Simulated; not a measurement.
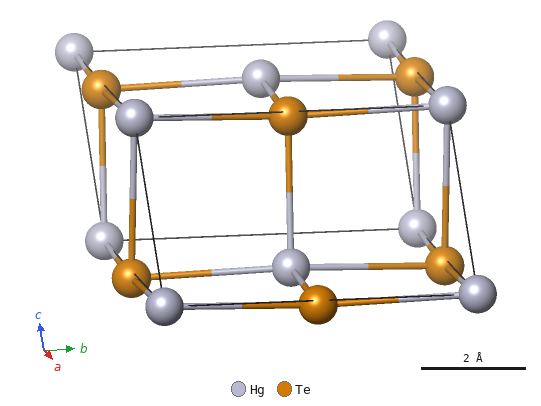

An orthographic ball-and-stick view of the structure, slightly off an axis. The edges of the conventional unit cell are marked.

Sticks mark Hg–Te up to 3.50 Å (cut-off distances).

> Count the atoms and give the formula.

HgTe. The cell holds 2 Hg, 2 Te, counting shared atoms by their share.

> What lattice type does the structure have?

Base-centred monoclinic.

> Identify the space group.

Cm (No. 8), with Hg on 2a and Te on 2a.

> How far does the bonding extend?

The bonds build a three-dimensional framework.

The initial geometry was a structure listed in the Materials Project. The cell was then strained or its atoms displaced on purpose. It was run through an electronic-structure code as a DFT input.

A run of the PBE single point behind this (2 atoms in its input) needed 13 s of wall time on one thread of Arm Neoverse V2, with a peak memory of 0.46 GiB. The host was shared, so the time is rough. The program was a development build.
